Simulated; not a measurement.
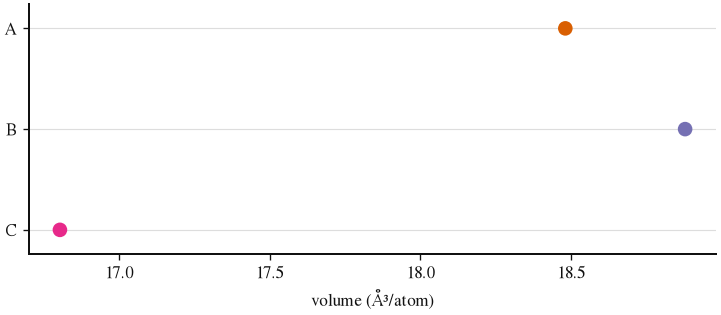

The figure shows the volume by functional for CsCdF₃, space group Pm-3m (No. 221). The labels are replaced by letters. In alphabetical order the cases are: LDA; PBE; PBE+D3(BJ).

Cell as given: a = 4.487 Å, b = 4.487 Å, c = 4.487 Å, α = 90.00°, β = 90.00°, γ = 90.00°; 5 atoms.

How it was computed, with an electronic-structure code: volume and cell lengths of one structure relaxed by several density functionals; plane waves with PAW datasets, Γ-centred k mesh. All runs: no spin polarisation.

- occupations: Gaussian
- smearing width: 0.02 eV

The space group named is that of the starting cell.

### Which letter stands for which functional?

A: PBE+D3(BJ) (18.5 Å³/atom); B: PBE (18.9 Å³/atom); C: LDA (16.8 Å³/atom).

Run times: 3 of the runs behind this (inputs of 5 atoms) took 8.9 to 22 s of wall time each, on 1 to 2 threads of Arm Neoverse V2 or Intel Xeon Platinum 8488C (Sapphire Rapids). The hosts were shared, and the program was a development build.
